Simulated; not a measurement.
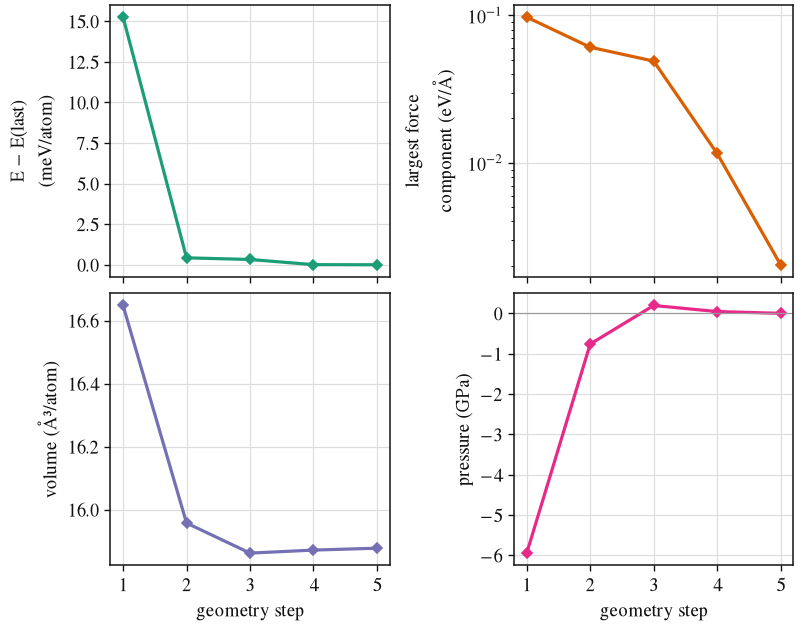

History of a geometry optimisation. The run: FeSe2 (Pnnm, 6 atoms in the cell), by DFT, PBEsol, plane waves, PAW; cutoff 420 eV, 6×4×6 k-mesh, Fermi–Dirac smearing of 0.02 eV. Atoms and cell relax. A closing SCF on a freshly chosen basis isn't drawn.

The optimisation met its thresholds at geometry 5, counting the start as the first. The energy fell by about 15 meV/atom from the first step to the last. The largest force component goes from about 0.097 eV/Å at the start to 2 × 10⁻³ eV/Å at the end. The volume shrinks from 16.65 to 15.88 Å³ per atom (−4.6 %), as the pressure goes from −5.9 GPa to about 0 GPa.

Run time: the PBEsol relaxation behind this (6 atoms in its input) needed 29 s on 2 threads of AMD EPYC 7R13 (Zen 3), with a peak memory of 0.69 GiB. The host was shared with other jobs. The program was a development build.
